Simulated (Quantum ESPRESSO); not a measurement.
**Relaxation of cell and atoms, with input and output: TiNi (part 2 of 2)**

TiNi (Pm-3m, 2 atoms in the cell); Kohn-Sham DFT of a periodic cell, PBEsol, DFT+U, GBRV 1.5 PBEsol, spin-polarised (Quantum ESPRESSO 7.5); cutoff 612.26 eV, 6×6×6 k-mesh, fermi-dirac of 0.05 eV, collinear spins. The structure derives from a Materials Project entry.

Geometry of the input (Å; fractional positions):
```
2.9881  0.0000  0.0000
0.0000  2.9881  0.0000
0.0000  0.0000  2.9881
Ni 0.0000  0.0000  0.0000
Ti 0.5000  0.5000  0.5000
```

**What the program printed, continued**
```
     total energy              =    -462.17696009 Ry
     estimated scf accuracy    <          7.5E-09 Ry

     total magnetization       =    -0.00 Bohr mag/cell
     absolute magnetization    =     0.00 Bohr mag/cell

     iteration # 30     ecut=    45.00 Ry     beta= 0.30
     Davidson diagonalization with overlap
     ethr =  2.50E-11,  avg # of iterations =  2.0

     negative rho (up, down):  3.255E-04 3.255E-04

     total energy              =    -462.17696007 Ry
     estimated scf accuracy    <          2.8E-09 Ry

     total magnetization       =    -0.00 Bohr mag/cell
     absolute magnetization    =     0.00 Bohr mag/cell

     iteration # 31     ecut=    45.00 Ry     beta= 0.30
     Davidson diagonalization with overlap
     ethr =  9.37E-12,  avg # of iterations =  2.0

     negative rho (up, down):  3.255E-04 3.255E-04

     total energy              =    -462.17696009 Ry
     estimated scf accuracy    <          1.4E-10 Ry

     total magnetization       =    -0.00 Bohr mag/cell
     absolute magnetization    =     0.00 Bohr mag/cell

     iteration # 32     ecut=    45.00 Ry     beta= 0.30
     Davidson diagonalization with overlap
     ethr =  4.72E-13,  avg # of iterations =  2.0

     negative rho (up, down):  3.255E-04 3.255E-04

     total energy              =    -462.17696009 Ry
     estimated scf accuracy    <          4.8E-11 Ry

     total magnetization       =    -0.00 Bohr mag/cell
     absolute magnetization    =     0.00 Bohr mag/cell

     iteration # 33     ecut=    45.00 Ry     beta= 0.30
     Davidson diagonalization with overlap
     ethr =  1.59E-13,  avg # of iterations =  2.3

     negative rho (up, down):  3.255E-04 3.255E-04

     total energy              =    -462.17696009 Ry
     estimated scf accuracy    <          1.1E-11 Ry

     total magnetization       =    -0.00 Bohr mag/cell
     absolute magnetization    =     0.00 Bohr mag/cell

     iteration # 34     ecut=    45.00 Ry     beta= 0.30
     Davidson diagonalization with overlap
     ethr =  1.00E-13,  avg # of iterations =  1.6

     negative rho (up, down):  3.255E-04 3.255E-04

     Magnetic moment per site  (integrated on atomic sphere of radius R)
     atom   1 (R=0.357)  charge= 17.0159  magn= -0.0000
     atom   2 (R=0.357)  charge=  9.9773  magn= -0.0000

     End of self-consistent calculation

     =================== HUBBARD OCCUPATIONS ===================
     ------------------------ ATOM    1 ------------------------
     Tr[ns(  1)] (up, down, total) =   4.34130  4.34132  8.68262
     Atomic magnetic moment for atom   1 =  -0.00002
     SPIN  1
     eigenvalues:
       0.854  0.854  0.878  0.878  0.878
     eigenvectors (columns):
       0.001 -1.000 -0.000 -0.000 -0.000
       0.000 -0.000  0.214 -0.015  0.977
       0.000 -0.000  0.670 -0.725 -0.158
      -1.000 -0.001  0.000  0.000  0.000
      -0.000  0.000 -0.711 -0.688  0.146
     occupation matrix ns (before diag.):
       0.854 -0.000 -0.000  0.000  0.000
      -0.000  0.878 -0.000  0.000  0.000
      -0.000 -0.000  0.878  0.000  0.000
       0.000  0.000  0.000  0.854 -0.000
       0.000  0.000  0.000 -0.000  0.878
     SPIN  2
     eigenvalues:
       0.854  0.854  0.878  0.878  0.878
     eigenvectors (columns):
       0.061  0.998 -0.000  0.000 -0.000
       0.000  0.000  0.229 -0.936  0.269
       0.000  0.000  0.635 -0.065 -0.770
      -0.998  0.061  0.000 -0.000  0.000
      -0.000 -0.000 -0.738 -0.347 -0.579
     occupation matrix ns (before diag.):
       0.854 -0.000 -0.000  0.000  0.000
      -0.000  0.878 -0.000  0.000  0.000
      -0.000 -0.000  0.878  0.000  0.000
       0.000  0.000  0.000  0.854 -0.000
       0.000  0.000  0.000 -0.000  0.878
     ------------------------ ATOM    2 ------------------------
     Tr[ns(  2)] (up, down, total) =   1.14433  1.14436  2.28868
     Atomic magnetic moment for atom   2 =  -0.00003
     SPIN  1
     eigenvalues:
       0.198  0.198  0.249  0.249  0.249
     eigenvectors (columns):
       0.062 -0.998 -0.000  0.000  0.000
       0.000 -0.000  0.241  0.322 -0.916
       0.000 -0.000  0.650  0.647  0.398
      -0.998 -0.062  0.000 -0.000 -0.000
      -0.000  0.000 -0.721  0.691  0.053
     occupation matrix ns (before diag.):
       0.198 -0.000 -0.000 -0.000  0.000
      -0.000  0.249 -0.000  0.000  0.000
      -0.000 -0.000  0.249  0.000  0.000
      -0.000  0.000  0.000  0.198 -0.000
       0.000  0.000  0.000 -0.000  0.249
     SPIN  2
     eigenvalues:
       0.198  0.198  0.249  0.249  0.249
     eigenvectors (columns):
       0.037  0.999 -0.000  0.000 -0.000
       0.000  0.000  0.235 -0.947  0.220
       0.000  0.000  0.635 -0.022 -0.772
      -0.999  0.037  0.000 -0.000  0.000
      -0.000 -0.000 -0.736 -0.321 -0.596
     occupation matrix ns (before diag.):
       0.198 -0.000 -0.000  0.000  0.000
      -0.000  0.249 -0.000  0.000  0.000
      -0.000 -0.000  0.249  0.000  0.000
       0.000  0.000  0.000  0.198 -0.000
       0.000  0.000  0.000 -0.000  0.249

     Number of occupied Hubbard levels =   10.9713

 ------ SPIN UP ------------

          k = 0.0000 0.0000 0.0000 (   925 PWs)   bands (ev):

   -86.5314 -47.0769 -47.0769 -47.0769 -40.7189 -16.9143 -16.9143 -16.9143
     8.4869  12.4235  12.4235  14.3226  14.3226  14.3226  16.9488  16.9488
    19.1096  19.1096  19.1096  25.0960  25.0960  25.0960  31.6265  31.6265
    35.1311

          k = 0.0000 0.0000 0.1671 (   912 PWs)   bands (ev):

   -86.5312 -47.0810 -47.0765 -47.0765 -40.7101 -16.9927 -16.9086 -16.9086
     9.0282  12.6303  12.6343  14.2834  14.2834  14.3937  16.7224  17.0027
    18.4773  18.4773  19.0223  23.0486  26.2782  26.2782  31.3413  32.5457
    37.0978

          k = 0.0000 0.0000 0.3343 (   912 PWs)   bands (ev):

   -86.5308 -47.0893 -47.0758 -47.0758 -40.6924 -17.1471 -16.8973 -16.8973
    10.4890  12.9285  13.1592  14.2173  14.2173  14.5446  16.1593  16.5903
    17.5187  17.5187  18.8383  20.7805  28.9059  28.9059  30.7080  32.7263
    35.4380

          k = 0.0000 0.0000-0.5014 (   884 PWs)   bands (ev):

   -86.5306 -47.0935 -47.0755 -47.0755 -40.6835 -17.2232 -16.8916 -16.8916
    12.0138  12.5322  13.5236  14.1916  14.1916  14.6253  15.7725  15.7833
    17.1192  17.1192  18.7411  20.3491  30.3807  31.8115  31.8115  32.4749
    32.4749

          k = 0.0000 0.1671 0.1671 (   911 PWs)   bands (ev):

   -86.5309 -47.0809 -47.0803 -47.0762 -40.7018 -16.9905 -16.9801 -16.9026
     9.5354  12.7731  12.8729  14.1343  14.2053  14.4678  16.7578  16.9798
    17.8490  18.1443  18.9980  23.4212  24.6080  27.1924  31.6180  34.1164
    34.5911

          k = 0.0000 0.1671 0.3343 (   913 PWs)   bands (ev):

   -86.5304 -47.0887 -47.0797 -47.0755 -40.6850 -17.1366 -16.9704 -16.8904
    10.8634  12.9709  13.3608  14.0181  14.1329  14.3898  16.4380  16.5292
    17.4252  17.7348  18.8559  21.1109  26.1781  29.4319  30.7441  32.4638
    34.9640

          k = 0.0000 0.1671-0.5014 (   906 PWs)   bands (ev):

   -86.5301 -47.0927 -47.0793 -47.0752 -40.6766 -17.2110 -16.9632 -16.8843
    12.1130  12.6336  13.6016  14.0224  14.2642  14.3567  15.6168  16.3256
    17.3771  17.6220  18.7585  20.3068  27.7920  29.3065  31.6638  31.7862
    33.2325

          k = 0.0000 0.3343 0.3343 (   894 PWs)   bands (ev):

   -86.5297 -47.0877 -47.0872 -47.0749 -40.6702 -17.1202 -17.1101 -16.8767
    11.6131  12.7260  13.7456  14.0102  14.0647  14.3587  16.4084  17.0331
    17.2291  18.1751  18.8500  20.8606  24.5205  28.1439  30.7165  32.1171
    33.5324

          k = 0.0000 0.3343-0.5014 (   904 PWs)   bands (ev):

   -86.5293 -47.0913 -47.0868 -47.0747 -40.6627 -17.1865 -17.1045 -16.8699
    11.9909  12.4891  13.7014  13.7520  14.3566  15.5026  15.5952  17.2190
    17.3733  18.4380  18.7904  20.0323  25.2723  26.2182  31.6929  31.9641
    32.9372

          k = 0.0000-0.5014-0.5014 (   888 PWs)   bands (ev):

   -86.5289 -47.0906 -47.0906 -47.0744 -40.6557 -17.1743 -17.1743 -16.8626
    11.8477  12.3703  13.5486  13.5486  15.0668  15.6667  16.8605  16.8605
    17.4186  18.8052  18.8052  19.6219  24.3793  25.0159  31.6182  32.1662
    32.1662

          k = 0.1671 0.1671 0.1671 (   922 PWs)   bands (ev):

   -86.5307 -47.0807 -47.0799 -47.0799 -40.6938 -16.9860 -16.9740 -16.9740
    10.0216  13.0061  13.0061  14.0571  14.0571  14.3562  16.9184  16.9184
    17.6681  18.3160  18.3160  24.4524  24.4524  25.4130  33.6613  33.6613
    34.8539

          k = 0.1671 0.1671 0.3343 (   899 PWs)   bands (ev):

   -86.5301 -47.0881 -47.0795 -47.0792 -40.6776 -17.1269 -16.9648 -16.9616
    11.2630  13.2577  13.3166  13.8939  13.9752  14.1520  16.5504  16.7833
    17.3272  18.0025  18.5749  21.7338  26.4176  26.5773  31.3196  31.8662
    35.2483

          k = 0.1671 0.1671-0.5014 (   904 PWs)   bands (ev):

   -86.5298 -47.0921 -47.0791 -47.0788 -40.6695 -17.2001 -16.9564 -16.9554
    12.3481  12.8297  13.5325  13.7734  14.0675  14.5315  15.5760  16.7719
    16.8518  18.6775  18.7081  20.4427  27.8561  28.0511  29.5722  29.7816
    34.8854

          k = 0.1671 0.3343 0.3343 (   908 PWs)   bands (ev):

   -86.5295 -47.0872 -47.0867 -47.0786 -40.6628 -17.1110 -17.1032 -16.9487
    12.0580  13.0108  13.6688  13.7802  14.0206  14.0701  16.4380  16.7078
    17.5544  18.5800  18.6741  21.9341  24.4842  27.4232  28.4116  31.8131
    32.7694

          k = 0.1671 0.3343-0.5014 (   922 PWs)   bands (ev):

   -86.5293 -47.0908 -47.0864 -47.0783 -40.6553 -17.1781 -17.0973 -16.9414
    12.3923  12.7748  13.6012  13.6471  14.2089  15.2495  15.4648  16.5592
    17.5818  18.8745  19.7576  20.5595  25.1933  26.3967  28.4870  30.3864
    32.5000

          k = 0.1671-0.5014-0.5014 (   920 PWs)   bands (ev):

   -86.5290 -47.0902 -47.0902 -47.0780 -40.6481 -17.1671 -17.1671 -16.9342
    12.2648  12.6616  13.4975  13.4975  15.0733  15.6532  15.8510  15.8510
    17.7943  19.6401  20.2023  20.2023  24.1362  24.9404  29.3396  30.7579
    30.7579

          k = 0.3343 0.3343 0.3343 (   931 PWs)   bands (ev):

   -86.5292 -47.0864 -47.0859 -47.0859 -40.6479 -17.0941 -17.0893 -17.0893
    13.0919  13.2686  13.5332  13.5332  13.8851  13.8851  16.1625  16.1625
    18.5044  18.5044  19.7757  23.9676  23.9676  24.6070  29.0388  29.0388
    29.5820

          k = 0.3343 0.3343-0.5014 (   930 PWs)   bands (ev):

   -86.5291 -47.0898 -47.0857 -47.0854 -40.6403 -17.1612 -17.0833 -17.0824
    13.1475  13.1947  13.4783  13.7551  13.7860  14.8054  15.3324  15.9551
    18.5244  19.1306  21.4884  21.6296  24.4781  26.3037  26.4287  27.8667
    29.9812

          k = 0.3343-0.5014-0.5014 (   920 PWs)   bands (ev):

   -86.5289 -47.0892 -47.0892 -47.0852 -40.6328 -17.1527 -17.1527 -17.0756
    13.1941  13.3467  13.4279  13.4279  14.7355  14.7355  15.0866  15.4913
    18.8701  19.6767  22.4990  22.4990  23.3277  24.6971  26.8317  28.1720
    28.1720

          k =-0.5014-0.5014-0.5014 (   912 PWs)   bands (ev):

   -86.5289 -47.0888 -47.0888 -47.0888 -40.6249 -17.1456 -17.1456 -17.1456
    13.4281  13.4281  13.4281  14.2829  14.2829  14.2829  15.0933  15.0933
    19.6951  19.6951  22.6625  24.4467  24.4467  24.4467  26.0861  26.0861
    26.0861

 ------ SPIN DOWN ----------

          k = 0.0000 0.0000 0.0000 (   925 PWs)   bands (ev):

   -86.5314 -47.0769 -47.0769 -47.0769 -40.7190 -16.9144 -16.9144 -16.9144
     8.4869  12.4235  12.4235  14.3226  14.3226  14.3226  16.9487  16.9487
    19.1096  19.1096  19.1096  25.0960  25.0960  25.0960  31.6265  31.6265
    35.1311

          k = 0.0000 0.0000 0.1671 (   912 PWs)   bands (ev):

   -86.5312 -47.0811 -47.0766 -47.0766 -40.7101 -16.9927 -16.9087 -16.9087
     9.0282  12.6303  12.6343  14.2834  14.2834  14.3937  16.7223  17.0026
    18.4772  18.4772  19.0222  23.0486  26.2782  26.2782  31.3413  32.5457
    37.0977

          k = 0.0000 0.0000 0.3343 (   912 PWs)   bands (ev):

   -86.5308 -47.0893 -47.0758 -47.0758 -40.6924 -17.1471 -16.8973 -16.8973
    10.4890  12.9285  13.1592  14.2173  14.2173  14.5446  16.1593  16.5903
    17.5187  17.5187  18.8383  20.7804  28.9059  28.9059  30.7080  32.7264
    35.4380

          k = 0.0000 0.0000-0.5014 (   884 PWs)   bands (ev):

   -86.5306 -47.0935 -47.0755 -47.0755 -40.6835 -17.2233 -16.8916 -16.8916
    12.0138  12.5322  13.5235  14.1916  14.1916  14.6253  15.7725  15.7832
    17.1192  17.1192  18.7411  20.3491  30.3807  31.8115  31.8115  32.4749
    32.4749

          k = 0.0000 0.1671 0.1671 (   911 PWs)   bands (ev):

   -86.5309 -47.0809 -47.0803 -47.0762 -40.7018 -16.9905 -16.9802 -16.9026
     9.5354  12.7730  12.8729  14.1343  14.2053  14.4678  16.7578  16.9797
    17.8490  18.1443  18.9980  23.4212  24.6080  27.1924  31.6180  34.1164
    34.5911

          k = 0.0000 0.1671 0.3343 (   913 PWs)   bands (ev):

   -86.5304 -47.0887 -47.0797 -47.0756 -40.6851 -17.1366 -16.9704 -16.8904
    10.8634  12.9708  13.3608  14.0181  14.1329  14.3898  16.4380  16.5292
    17.4252  17.7348  18.8559  21.1109  26.1781  29.4319  30.7441  32.4638
    34.9640

          k = 0.0000 0.1671-0.5014 (   906 PWs)   bands (ev):

   -86.5301 -47.0928 -47.0793 -47.0752 -40.6766 -17.2110 -16.9632 -16.8844
    12.1130  12.6336  13.6016  14.0224  14.2642  14.3567  15.6168  16.3256
    17.3771  17.6220  18.7585  20.3068  27.7920  29.3065  31.6638  31.7862
    33.2325

          k = 0.0000 0.3343 0.3343 (   894 PWs)   bands (ev):

   -86.5297 -47.0878 -47.0872 -47.0750 -40.6702 -17.1203 -17.1101 -16.8767
    11.6131  12.7260  13.7456  14.0102  14.0647  14.3587  16.4084  17.0331
    17.2291  18.1750  18.8500  20.8605  24.5205  28.1439  30.7165  32.1171
    33.5324

          k = 0.0000 0.3343-0.5014 (   904 PWs)   bands (ev):

   -86.5294 -47.0913 -47.0869 -47.0747 -40.6628 -17.1866 -17.1045 -16.8699
    11.9908  12.4891  13.7014  13.7520  14.3566  15.5026  15.5952  17.2190
    17.3733  18.4380  18.7903  20.0322  25.2723  26.2182  31.6929  31.9641
    32.9373

          k = 0.0000-0.5014-0.5014 (   888 PWs)   bands (ev):

   -86.5290 -47.0906 -47.0906 -47.0744 -40.6558 -17.1743 -17.1743 -16.8626
    11.8477  12.3703  13.5485  13.5485  15.0667  15.6667  16.8605  16.8605
    17.4186  18.8051  18.8051  19.6219  24.3792  25.0159  31.6182  32.1663
    32.1663

          k = 0.1671 0.1671 0.1671 (   922 PWs)   bands (ev):

   -86.5307 -47.0807 -47.0799 -47.0799 -40.6938 -16.9860 -16.9740 -16.9740
    10.0216  13.0061  13.0061  14.0571  14.0571  14.3562  16.9184  16.9184
    17.6681  18.3160  18.3160  24.4524  24.4524  25.4130  33.6613  33.6613
    34.8540

          k = 0.1671 0.1671 0.3343 (   899 PWs)   bands (ev):

   -86.5301 -47.0882 -47.0795 -47.0792 -40.6777 -17.1269 -16.9648 -16.9616
    11.2630  13.2577  13.3166  13.8939  13.9752  14.1519  16.5504  16.7833
    17.3272  18.0025  18.5749  21.7338  26.4176  26.5773  31.3196  31.8662
    35.2483

          k = 0.1671 0.1671-0.5014 (   904 PWs)   bands (ev):

   -86.5299 -47.0921 -47.0791 -47.0788 -40.6696 -17.2001 -16.9565 -16.9554
    12.3480  12.8297  13.5325  13.7734  14.0675  14.5315  15.5760  16.7718
    16.8518  18.6775  18.7081  20.4426  27.8561  28.0511  29.5722  29.7816
    34.8854

          k = 0.1671 0.3343 0.3343 (   908 PWs)   bands (ev):

   -86.5296 -47.0873 -47.0868 -47.0787 -40.6628 -17.1111 -17.1032 -16.9487
    12.0580  13.0108  13.6687  13.7802  14.0206  14.0701  16.4380  16.7078
    17.5544  18.5800  18.6741  21.9341  24.4842  27.4232  28.4116  31.8131
    32.7694

          k = 0.1671 0.3343-0.5014 (   922 PWs)   bands (ev):

   -86.5293 -47.0908 -47.0864 -47.0783 -40.6553 -17.1781 -17.0973 -16.9414
    12.3923  12.7748  13.6011  13.6471  14.2089  15.2495  15.4648  16.5592
    17.5817  18.8745  19.7576  20.5595  25.1932  26.3967  28.4870  30.3864
    32.5000

          k = 0.1671-0.5014-0.5014 (   920 PWs)   bands (ev):

   -86.5290 -47.0902 -47.0902 -47.0780 -40.6482 -17.1671 -17.1671 -16.9342
    12.2648  12.6616  13.4975  13.4975  15.0733  15.6532  15.8510  15.8510
    17.7943  19.6400  20.2023  20.2023  24.1361  24.9404  29.3396  30.7579
    30.7579

          k = 0.3343 0.3343 0.3343 (   931 PWs)   bands (ev):

   -86.5292 -47.0864 -47.0859 -47.0859 -40.6479 -17.0942 -17.0893 -17.0893
    13.0919  13.2686  13.5332  13.5332  13.8851  13.8851  16.1625  16.1625
    18.5044  18.5044  19.7756  23.9676  23.9676  24.6070  29.0388  29.0388
    29.5820

          k = 0.3343 0.3343-0.5014 (   930 PWs)   bands (ev):

   -86.5291 -47.0898 -47.0858 -47.0855 -40.6404 -17.1612 -17.0833 -17.0824
    13.1475  13.1947  13.4783  13.7551  13.7860  14.8054  15.3323  15.9551
    18.5244  19.1306  21.4883  21.6296  24.4781  26.3037  26.4287  27.8667
    29.9812

          k = 0.3343-0.5014-0.5014 (   920 PWs)   bands (ev):

   -86.5290 -47.0893 -47.0893 -47.0852 -40.6328 -17.1527 -17.1527 -17.0756
    13.1941  13.3467  13.4279  13.4279  14.7355  14.7355  15.0866  15.4913
    18.8701  19.6767  22.4990  22.4990  23.3277  24.6971  26.8317  28.1720
    28.1720

          k =-0.5014-0.5014-0.5014 (   912 PWs)   bands (ev):

   -86.5289 -47.0888 -47.0888 -47.0888 -40.6250 -17.1456 -17.1456 -17.1456
    13.4280  13.4280  13.4280  14.2829  14.2829  14.2829  15.0933  15.0933
    19.6951  19.6951  22.6625  24.4467  24.4467  24.4467  26.0861  26.0861
    26.0861

     the Fermi energy is    16.4936 ev

!    total energy              =    -462.17696010 Ry
     estimated scf accuracy    <          3.2E-12 Ry
     smearing contrib. (-TS)   =      -0.00274234 Ry
     internal energy E=F+TS    =    -462.17421776 Ry

     The total energy is F=E-TS. E is the sum of the following terms:
     one-electron contribution =    -254.91607708 Ry
     hartree contribution      =     143.05936295 Ry
     xc contribution           =     -53.08984208 Ry
     ewald contribution        =    -297.33427620 Ry
     Hubbard energy            =       0.10661465 Ry

     total magnetization       =    -0.00 Bohr mag/cell
     absolute magnetization    =     0.00 Bohr mag/cell

     convergence has been achieved in  34 iterations

     negative rho (up, down):  3.255E-04 3.255E-04

     Forces acting on atoms (cartesian axes, Ry/au):

     atom    1 type  1   force =     0.00000000    0.00000000    0.00000000
     atom    2 type  2   force =     0.00000000    0.00000000    0.00000000

     Total force =     0.000000     Total SCF correction =     0.000000

     Computing stress (Cartesian axis) and pressure

     negative rho (up, down):  3.255E-04 3.255E-04
          total   stress  (Ry/bohr**3)                   (kbar)     P=       -4.75
  -0.00003229   0.00000000   0.00000000           -4.75        0.00        0.00
   0.00000000  -0.00003229   0.00000000            0.00       -4.75        0.00
   0.00000000   0.00000000  -0.00003229            0.00        0.00       -4.75

=------------------------------------------------------------------------------=
   JOB DONE.
=------------------------------------------------------------------------------=
```

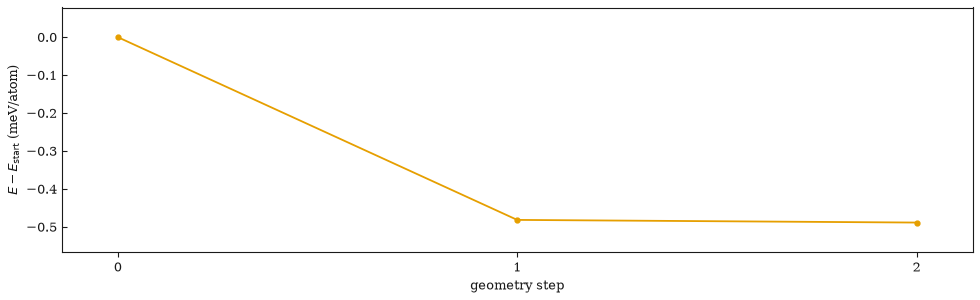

**Figure 1.** Progress of the relaxation, step by step (steps are counted from 0). After 2 geometry steps the energy has fallen by 0.5 meV per atom. All forces vanish by symmetry, so only the cell relaxes. The atoms keep their places relative to the cell (all moves are under 0.005 Å). 

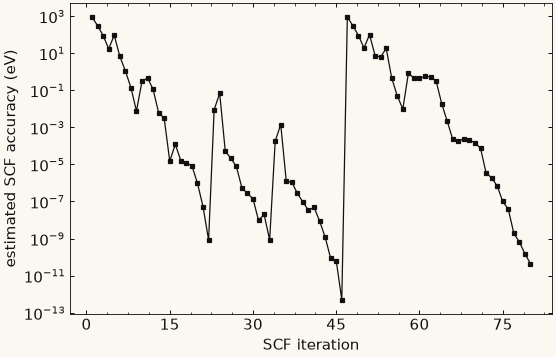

**Figure 2.** Convergence of the self-consistent field: estimated SCF accuracy against the iteration. The field takes 80 iterations in all.

The PBEsol+U cell relaxation behind this (2 atoms in its input) took 55 s of wall time on 2 MPI ranks of Arm Neoverse V2. The command was `OMP_NUM_THREADS=1 mpirun -n 2 pw.x -nk 2 -in pw.in > pw.out`. The host was shared with other jobs.
